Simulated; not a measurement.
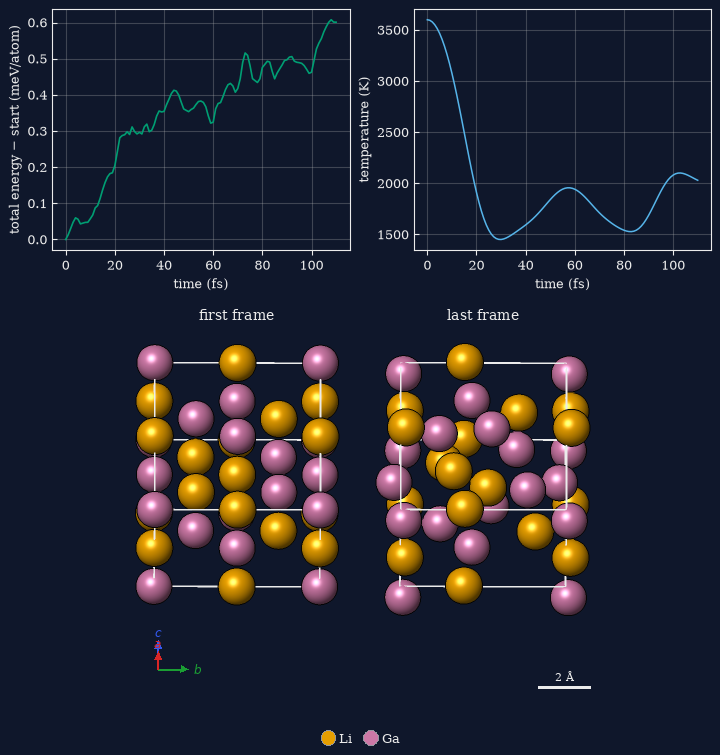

First-principles dynamics of a 16-atom cell of LiGa (set up in Fd-3m), 110 fs long. The cell was cut from the crystal with space group Fd-3m. The picture is a spheres-only view of the simulation cell, seen from a free direction.

Theory: DFT PBE, scalar-relativistic, plane waves, PAW. Settings: plane-wave cutoff 420 eV; k-point mesh 2 × 2 × 2; Fermi-Dirac smearing 0.16 eV; volume 1.1 times that of the reference cell; constant energy (NVE); velocities drawn for 3600 K; time step 1 fs.

Question: Check the integration.

Answer: The total energy stays between 0 and 0.61 meV per atom of its start. A straight-line fit has a slope that amounts to +0.49 meV per atom over 110 fs (0.2 % of the mean kinetic energy), and the ripple about it is under 0.1 % of the kinetic energy's fluctuation. With a drift under 2 % and a ripple under 7 %, the integration is accurate. The self-consistency threshold is loose, so the forces are noisy. The mean temperature in the second half is 1818 K (standard deviation 197 K). The first frame carries almost no forces, so kinetic energy first flows into potential energy: the temperature drops from 3600 to 1451 K within 30 fs, and without a thermostat its mean stays below the start. The potential energy in the second half lies on average 216 meV per atom above the first frame.

Limits of the set-up: the k-point mesh may be coarse for a cell with partly filled bands.

Cost: 7.1 min on 1 thread of Arm Neoverse V2 (shared host), peak memory 0.68 GiB.
